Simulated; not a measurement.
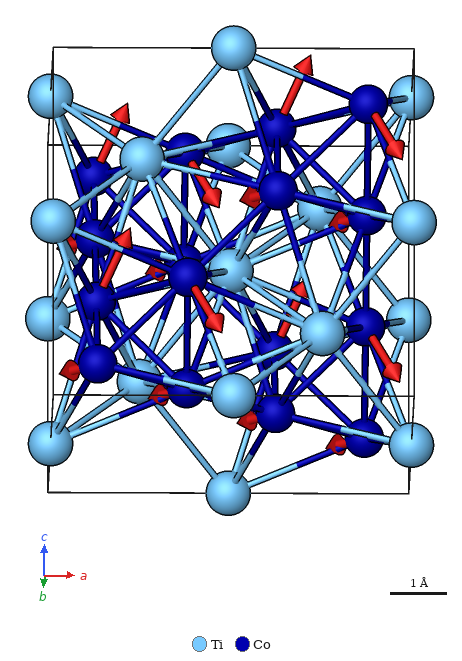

The lowest optical mode of a crystal of TiCo₂, space group Fd-3m (No. 227), at the zone centre. The red arrows give the relative displacements of the atoms. The picture is a ball-and-stick view of the conventional cell (4 times the calculation's cell), seen from a free direction. Lengths and directions refer to the drawn axes.

Computed with DFT PBEsol, scalar-relativistic, plane waves, PAW. Settings: plane-wave cutoff 420 eV; k-point mesh 10 × 10 × 10; occupations fermi dirac; smearing width 0.15 eV; no spin polarisation.

The frequencies depend somewhat on the k-mesh and the smearing.

Q: Is the structure stable against all modes at this point?

A: Yes: this softest mode has a real frequency, and so have all others here. That speaks for this wave vector alone: the rest of the zone wasn't checked in this run. This is the T₂u mode (triply degenerate; one member of the set is drawn) at 1.15 THz, the lowest optical level, silent by symmetry (neither infrared- nor Raman-active). The Ti atoms stay at rest; atoms of one kind move against one another, with no net shift of their sublattice.

Limits of the set-up: an element that often carries a moment was run without spin polarisation.

Run time: a run of the PBEsol phonon calculation behind this took 2.8 min (wall time) on 2 threads of virtual AMD Turin (Zen 5), with a peak memory of 3.7 GiB. Launch command: `dft run input.yaml --threads 2 --pin off --max-ram 6144MiB --backend cpu --events-out ev --progress --plain --runs-dir out`. The host was shared, and the program was a development build.
